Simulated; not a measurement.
**Ba₈Ti₈SeO₂₃: one change and its effect**

System: Ba₈Ti₈SeO₂₃ (defect cell, 40 atoms in the cell, total charge −1).
Method of run 1: DFT PBE, scalar-relativistic, plane waves, PAW, spin-polarised.

The structure derives from an entry of the Crystallography Open Database. Text and figures count atoms from 1; the logs count them from 0 in places.

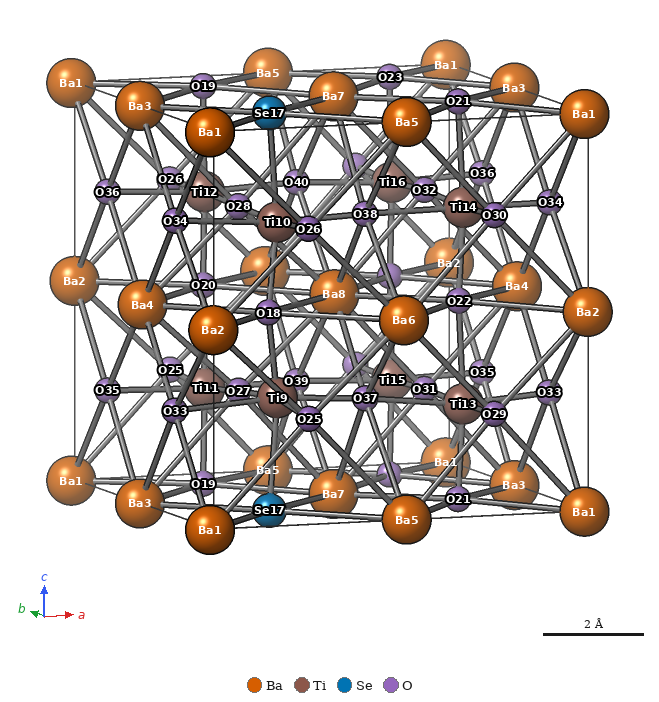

Figure 1. The structure (ball-and-stick view of the cell of the calculation, seen slightly off an axis; atoms are numbered from 1 in the order of the input). An atom can appear more than once, as a periodic image.

The input, run 1:
```yaml
crystal:
  lattice:
    - [7.9996, 0.0, 0.0]
    - [0.0, 7.9996, 0.0]
    - [0.0, 0.0, 8.036]
  atoms:
    - { symbol: Ba, position: [-0.0153835627, -0.0151848763, 0.0004358592], spin: 0.2 }
    - { symbol: Ba, position: [-0.0015369891, -0.00135868, 0.5005478405] }
    - { symbol: Ba, position: [-0.0067378155, 0.513155439, 0.0011692868], spin: 0.2 }
    - { symbol: Ba, position: [-0.0016772983, 0.5076126638, 0.5018758335] }
    - { symbol: Ba, position: [0.513025653, -0.0066120669, 0.0011728791], spin: 0.2 }
    - { symbol: Ba, position: [0.5074582511, -0.00153539, 0.5018775297] }
    - { symbol: Ba, position: [0.5085573139, 0.5087359122, 0.0020211608], spin: 0.2 }
    - { symbol: Ba, position: [0.5123275767, 0.5125179947, 0.5034618546] }
    - { symbol: Ti, position: [0.2697277263, 0.2698891357, 0.2845534234], spin: 0.2 }
    - { symbol: Ti, position: [0.2679690262, 0.2681301551, 0.7263964124], spin: 0.2 }
    - { symbol: Ti, position: [0.2584845525, 0.7625159366, 0.2476979121] }
    - { symbol: Ti, position: [0.257749737, 0.7628141532, 0.7423010591] }
    - { symbol: Ti, position: [0.7623329823, 0.2586574819, 0.2477020985] }
    - { symbol: Ti, position: [0.7626294579, 0.2579211261, 0.7422929528] }
    - { symbol: Ti, position: [0.7555961598, 0.7557404783, 0.2474761615] }
    - { symbol: Ti, position: [0.7556061351, 0.755749203, 0.7437977888] }
    - { symbol: Se, position: [0.236544077, 0.2366575421, 0.0065915422], spin: 0.2 }
    - { symbol: O, position: [0.2315983035, 0.2318556198, 0.5053479702] }
    - { symbol: O, position: [0.2477094173, 0.7443906778, 0.0106749826] }
    - { symbol: O, position: [0.2485841029, 0.7464860117, 0.5094237763] }
    - { symbol: O, position: [0.7441653458, 0.2478899102, 0.0106826502] }
    - { symbol: O, position: [0.7463589034, 0.2487565746, 0.5094211284] }
    - { symbol: O, position: [0.746148444, 0.7462975444, 0.0105878122] }
    - { symbol: O, position: [0.7479539923, 0.7481062332, 0.5093889313] }
    - { symbol: O, position: [0.2500156763, -0.0115890245, 0.2671575858], spin: 0.2 }
    - { symbol: O, position: [0.2487304182, -0.0104137959, 0.7452964256], spin: 0.2 }
    - { symbol: O, position: [0.2505343066, 0.4977920579, 0.274845141], spin: 0.2 }
    - { symbol: O, position: [0.2491220725, 0.496184079, 0.7391571963], spin: 0.2 }
    - { symbol: O, position: [0.7465559363, -0.0068474137, 0.2563811847] }
    - { symbol: O, position: [0.746690962, -0.0067789469, 0.7562585056] }
    - { symbol: O, position: [0.7468739497, 0.4980727612, 0.2564282213] }
    - { symbol: O, position: [0.7471012945, 0.4979622763, 0.7572939547] }
    - { symbol: O, position: [-0.0117706456, 0.250176313, 0.2671016709], spin: 0.2 }
    - { symbol: O, position: [-0.0105976805, 0.2488836662, 0.7453585289], spin: 0.2 }
    - { symbol: O, position: [-0.0070090215, 0.7467295871, 0.2563790599] }
    - { symbol: O, position: [-0.0069393315, 0.7468681297, 0.7562620612] }
    - { symbol: O, position: [0.497624779, 0.2507025201, 0.2749123183], spin: 0.2 }
    - { symbol: O, position: [0.496019905, 0.2492922562, 0.7390914458], spin: 0.2 }
    - { symbol: O, position: [0.4979017938, 0.7470441154, 0.256415468] }
    - { symbol: O, position: [0.4977949103, 0.7472667316, 0.7573019189] }
magnetization:
  spin_polarized: true
total_charge: -1
basis:
  ecutwfc: 420
  fft_grid_basis: typed
kpoints:
  mp_grid: { grid: [2, 2, 2] }
hamiltonian:
  xc: pbe
  pseudopotentials: { kind: paw }
scf:
  occupations: { method: gaussian, width: 0.05 }
output:
  forces: true
  stress: false
  eigenvalues: true
  bader: true
  write_density: true
  volumetric_format: npy
  populations: true
```

Command:
```bash
dft run input.yaml --threads 4 --pin off --max-ram 10240MiB --backend cpu --events-out ev --progress --plain --runs-dir out
```

Hardware: 4 threads of Arm Neoverse V2, 24 GiB of memory available, shared host.

Output, shortened to warnings, some set-up lines, iterations and results (run 1):
```
WARN: the starting moments were not kept: the SCF closed with an absolute magnetisation of 4.9e-5 μB, where they sum to 3 μB in size (15 sites). That is at most 0.1 of that sum. Measured as dr2_m measures the in/out step, that magnetisation stands 1.3e-10 eV from none, at or under the dr2_threshold of 1.0e-7 eV: it is no larger than a step whose dr2_m would equal this threshold. The system may …
Basis set: ecut = 420 eV, 10011 PW (Γ), exchange–correlation on 108×108×108 points (8 copies of the dense FFT grid, shifted against one another)
Symmetry: 1 space group operations
k-points: 8
Initial density: superposition of atomic densities (chi_scale 0.1, normalization cell, long waves kept (reshape's long-wave potential 0.11 eV rms))
[...]
SCF iter   1: F=—  HF=-86151.630764 eV  |F-HF|=—  |Δ(HF+E_count)|=         —  Δρ=3.41e-2 (↑3.41e-2 ↓2.78e-2)  dr2=1.99e1  dr2_m=2.95e-1  M=0.000 μB ∫|m|=0.321 μB  β_m=0.30  …
SCF iter   2: F=—  HF=-86150.291669 eV  |F-HF|=—  |Δ(HF+E_count)|=    1.34e0  Δρ=1.89e-2 (↑1.89e-2 ↓1.76e-2)  dr2=7.73e0  dr2_m=1.57e-1  M=0.000 μB ∫|m|=0.232 μB  β_m=0.49  …
SCF iter   3: F=—  HF=-86159.111756 eV  |F-HF|=—  |Δ(HF+E_count)|=    8.82e0  Δρ=8.30e-3 (↑6.96e-3 ↓8.30e-3)  dr2=1.35e0  dr2_m=1.79e-2  M=0.001 μB ∫|m|=0.100 μB  β_m=0.65  …
SCF iter   4: F=—  HF=-86161.336633 eV  |F-HF|=—  |Δ(HF+E_count)|=    2.22e0  Δρ=4.55e-3 (↑4.55e-3 ↓4.52e-3)  dr2=4.65e-1  dr2_m=3.16e-4  M=-0.002 μB ∫|m|=0.028 μB  β_m=0.61  …
SCF iter   5: F=—  HF=-86161.273886 eV  |F-HF|=—  |Δ(HF+E_count)|=   6.27e-2  Δρ=1.99e-3 (↑1.99e-3 ↓1.92e-3)  dr2=8.16e-2  dr2_m=4.07e-5  M=-0.003 μB ∫|m|=0.013 μB  β_m=0.69  …
[... 6 lines ...]
SCF iter  12: F=—  HF=-86161.295739 eV  |F-HF|=—  |Δ(HF+E_count)|=   9.15e-7  Δρ=7.88e-6 (↑7.65e-6 ↓7.88e-6)  dr2=1.23e-6  dr2_m=1.81e-9  M=-0.000 μB ∫|m|=0.000 μB  β_m=0.67  …
SCF iter  13: F=—  HF=-86161.295740 eV  |F-HF|=—  |Δ(HF+E_count)|=   6.41e-7  Δρ=4.69e-6 (↑4.69e-6 ↓4.49e-6)  dr2=4.82e-7  dr2_m=6.74e-10  M=-0.000 μB ∫|m|=0.000 μB  β_m=0.64 …
SCF iter  14: F=—  HF=-86161.295740 eV  |F-HF|=—  |Δ(HF+E_count)|=   9.93e-8  Δρ=1.70e-6 (↑1.70e-6 ↓1.68e-6)  dr2=8.08e-8  dr2_m=2.80e-10  M=-0.000 μB ∫|m|=0.000 μB  β_m=0.66 …
SCF iter  15: F=-86161.295740 eV  HF=-86161.295740 eV  |F-HF|=4.39e-8  |Δ(HF+E_count)|=   2.32e-8  Δρ=1.37e-6 (↑1.29e-6 ↓1.37e-6)  dr2=5.37e-8  dr2_m=8.73e-11  M=-0.000 μB …
SCF 1 converged in 15 iterations: F = -86161.295740 eV  dr2 = 5.37e-8
WARN: the starting moments were not kept: the SCF closed with an absolute magnetisation of 4.9e-5 μB, where they sum to 3 μB in size (15 sites). That is at most 0.1 of that sum. Measured as dr2_m measures the in/out step, that magnetisation stands 1.3e-10 eV from none, at or under the dr2_threshold …
SCF converged after 15 iterations
Magnetization: -0.0000 μB (165.5000 up, 165.5000 down)
Absolute magnetization: 0.0000 μB (∫|ρ↑−ρ↓|, with the PAW one-centre terms)
Spin contamination: 0.0000 ħ² per cell (⟨S²⟩ above its minimum at these occupations)
[...]
```

The input of run 2 differs as follows (lines with − go, lines with + come):
```diff
-total_charge: -1
```

Predict how the results change.

The total energies belong to different systems, so their difference says nothing on which is more stable or more accurate. A gap of 1.52 eV opens on the mesh, where run 1 has none. The largest force goes from 0.859 to 0.013 eV/Å. A charged cell is computed with a uniform neutralising background, so its energy and pressure depend on the cell and aren't those of a real crystal. The number of SCF iterations is the same.

Output, shortened to warnings, some set-up lines, iterations and results (run 2):
```
WARN: the starting moments were not kept: the SCF closed with an absolute magnetisation of 3.4e-6 μB, where they sum to 3 μB in size (15 sites). That is at most 0.1 of that sum. Measured as dr2_m measures the in/out step, that magnetisation stands 8.4e-13 eV from none, at or under the dr2_threshold of 1.0e-7 eV: it is no larger than a step whose dr2_m would equal this threshold. The system may …
Basis set: ecut = 420 eV, 10011 PW (Γ), exchange–correlation on 108×108×108 points (8 copies of the dense FFT grid, shifted against one another)
Symmetry: 1 space group operations
k-points: 8
Initial density: superposition of atomic densities (chi_scale 0.1, normalization cell, long waves kept (reshape's long-wave potential 0.11 eV rms))
[...]
SCF iter   1: F=—  HF=-86164.047618 eV  |F-HF|=—  |Δ(HF+E_count)|=         —  Δρ=3.27e-2 (↑3.27e-2 ↓2.72e-2)  dr2=1.85e1  dr2_m=2.94e-1  M=0.000 μB ∫|m|=0.319 μB  β_m=0.30  …
SCF iter   2: F=—  HF=-86163.537608 eV  |F-HF|=—  |Δ(HF+E_count)|=   5.10e-1  Δρ=1.86e-2 (↑1.86e-2 ↓1.79e-2)  dr2=7.65e0  dr2_m=1.56e-1  M=0.000 μB ∫|m|=0.233 μB  β_m=0.50  …
SCF iter   3: F=—  HF=-86172.550230 eV  |F-HF|=—  |Δ(HF+E_count)|=    9.01e0  Δρ=8.02e-3 (↑6.86e-3 ↓8.02e-3)  dr2=1.35e0  dr2_m=1.69e-2  M=0.000 μB ∫|m|=0.097 μB  β_m=0.66  …
SCF iter   4: F=—  HF=-86174.387066 eV  |F-HF|=—  |Δ(HF+E_count)|=    1.84e0  Δρ=3.96e-3 (↑3.96e-3 ↓3.90e-3)  dr2=3.04e-1  dr2_m=2.01e-4  M=0.000 μB ∫|m|=0.024 μB  β_m=0.66  …
SCF iter   5: F=—  HF=-86174.350729 eV  |F-HF|=—  |Δ(HF+E_count)|=   3.63e-2  Δρ=2.11e-3 (↑2.11e-3 ↓2.07e-3)  dr2=8.72e-2  dr2_m=3.78e-5  M=0.000 μB ∫|m|=0.009 μB  β_m=0.67  …
[... 6 lines ...]
SCF iter  12: F=—  HF=-86174.368409 eV  |F-HF|=—  |Δ(HF+E_count)|=   1.23e-6  Δρ=6.38e-6 (↑6.31e-6 ↓6.38e-6)  dr2=8.32e-7  dr2_m=2.69e-10  M=0.000 μB ∫|m|=0.000 μB  β_m=0.71  …
SCF iter  13: F=—  HF=-86174.368409 eV  |F-HF|=—  |Δ(HF+E_count)|=   3.29e-8  Δρ=2.25e-6 (↑2.25e-6 ↓2.25e-6)  dr2=1.02e-7  dr2_m=5.86e-11  M=0.000 μB ∫|m|=0.000 μB  β_m=0.69  …
SCF iter  14: F=—  HF=-86174.368409 eV  |F-HF|=—  |Δ(HF+E_count)|=   2.77e-8  Δρ=1.13e-6 (↑1.13e-6 ↓1.12e-6)  dr2=2.74e-8  dr2_m=1.76e-11  M=0.000 μB ∫|m|=0.000 μB  β_m=0.72  …
SCF iter  15: F=-86174.368409 eV  HF=-86174.368409 eV  |F-HF|=6.04e-9  |Δ(HF+E_count)|=   8.00e-9  Δρ=6.38e-7 (↑6.15e-7 ↓6.38e-7)  dr2=1.03e-8  dr2_m=3.34e-12  M=0.000 μB …
SCF 1 converged in 15 iterations: F = -86174.368409 eV  dr2 = 1.03e-8
WARN: the starting moments were not kept: the SCF closed with an absolute magnetisation of 3.4e-6 μB, where they sum to 3 μB in size (15 sites). That is at most 0.1 of that sum. Measured as dr2_m measures the in/out step, that magnetisation stands 8.4e-13 eV from none, at or under the dr2_threshold …
SCF converged after 15 iterations
Magnetization: 0.0000 μB (165.0000 up, 165.0000 down)
Absolute magnetization: 0.0000 μB (∫|ρ↑−ρ↓|, with the PAW one-centre terms)
Spin contamination: 0.0000 ħ² per cell (⟨S²⟩ above its minimum at these occupations)
[...]
```

The two runs side by side:

```tsv
quantity	run 1	run 2
outcome	converged	converged
free energy per atom (eV)	−2154.0324	−2154.3592
gap on the mesh (eV)	0.00	1.52
net moment of the cell (μB)	0.00	0.00
absolute moment of the cell (μB)	0.00	0.00
largest force (eV/Å)	0.859	0.013
SCF iterations	15	15
irreducible k-points	8	8
plane waves at Γ	10011	10011
wall time (shared host)	2.6 min	2.6 min
```

For both runs: Warnings: starting moments were lost or changed. For run 1: The cell is charged and computed with a neutralising background, so its energy and pressure depend on the cell and aren't those of a real crystal.
